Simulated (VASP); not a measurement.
The VASP input:

INCAR:
```
  PREC = Accurate
  ENCUT = 520
  EDIFF = 1E-7
  ISMEAR = 0
  SIGMA = 0.02
  LREAL = False
  LASPH = True
  NELM = 80
  ALGO = Normal
  ISIF = 2
  LWAVE = False
  LCHARG = False
  METAGGA = R2SCAN
  LMIXTAU = True
  NBANDS = 25
```

KPOINTS:
```
regular mesh
0
Gamma
  6 6 4
```

POSCAR:
```
MgF2
1.0
    5.4221200000     -1.9307600000      0.3880100000
    5.4221200000      1.9307600000      0.3880100000
   -4.0151300000      0.0000000000      4.9024100000
Mg F
2 4
Direct
    0.8887300000      0.8887300000      0.1398800000
    0.1112700000      0.1112700000      0.8601200000
    0.6627400000      0.6627400000      0.9102600000
    0.0000000000      0.0000000000      0.5000000000
    0.3372600000      0.3372600000      0.0897400000
    0.0000000000      0.0000000000      1.0000000000
```

KPOINTS_OPT:
```
path XGY,LGZ,NGM,RG
20
line-mode
reciprocal
 0.0000000000  0.0000000000  0.5000000000  X
 0.0000000000  0.0000000000  0.0000000000  G

 0.0000000000  0.0000000000  0.0000000000  G
 0.0000000000 -0.5000000000  0.0000000000  Y

 0.0000000000 -0.5000000000  0.5000000000  L
 0.0000000000  0.0000000000  0.0000000000  G

 0.0000000000  0.0000000000  0.0000000000  G
 0.5000000000  0.5000000000 -0.5000000000  Z

 0.5000000000  0.5000000000  0.0000000000  N
 0.0000000000  0.0000000000  0.0000000000  G

 0.0000000000  0.0000000000  0.0000000000  G
 0.5000000000  0.0000000000 -0.5000000000  M

 0.5000000000  0.0000000000  0.0000000000  R
 0.0000000000  0.0000000000  0.0000000000  G
```

System: MgF₂, space group C2/m (No. 12), close to Imma, 6 atoms in the primitive cell.

Method: r2SCAN, VASP PAW PBE potentials, release 64 (Mg, F), no spin polarisation, no spin-orbit coupling, 6×6×4 k mesh, 520 eV cutoff, Gaussian smearing of 0.02 eV (VASP).

What will the band structure look like? The path is X–Γ–Y|L–Γ–Z|N–Γ–M|R–Γ.

The bands leave a gap. The gap along this path is 7.31 eV and indirect, from the valence-band top at Y to the conduction-band bottom at Γ; the smallest direct gap is 7.38 eV, at Γ. At Γ the top valence band lies only 0.07 eV lower. The top valence level at Y is a single band, not degenerate (spin aside). The direct gaps are 9.22 eV at X and 7.38 eV at Γ.

The PAW data sets were made with another functional. LDA, GGA and most meta-GGA functionals understate gaps. The usual form of MgF2 is rutile. The cell was derived from a database entry in an earlier step, so it needn't be the measured one. In reduced coordinates of the cell that was run, X is (0, 0, 0.5), Y is (0, −0.5, 0), L is (0, −0.5, 0.5), Z is (0.5, 0.5, −0.5), N is (0.5, 0.5, 0), M is (0.5, 0, −0.5) and R is (0.5, 0, 0).

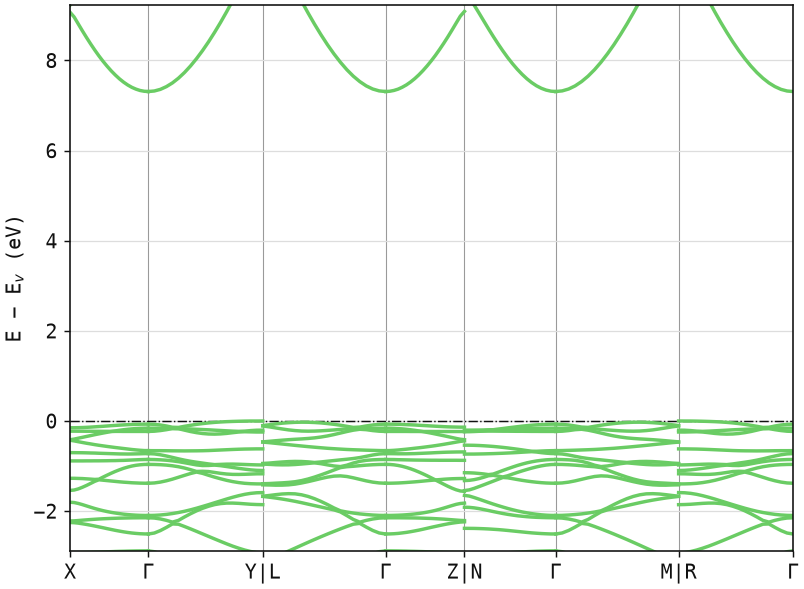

Band structure. Energies are counted from the top of the valence band.

The r2SCAN band structure behind this (6 atoms in its input) took 16 min (wall time) on one MPI rank of Intel Xeon 6975P-C (Granite Rapids). Launch command: `mpirun -np 1 vasp_std > vasp.out`. The host was shared with other jobs, which can slow a run.
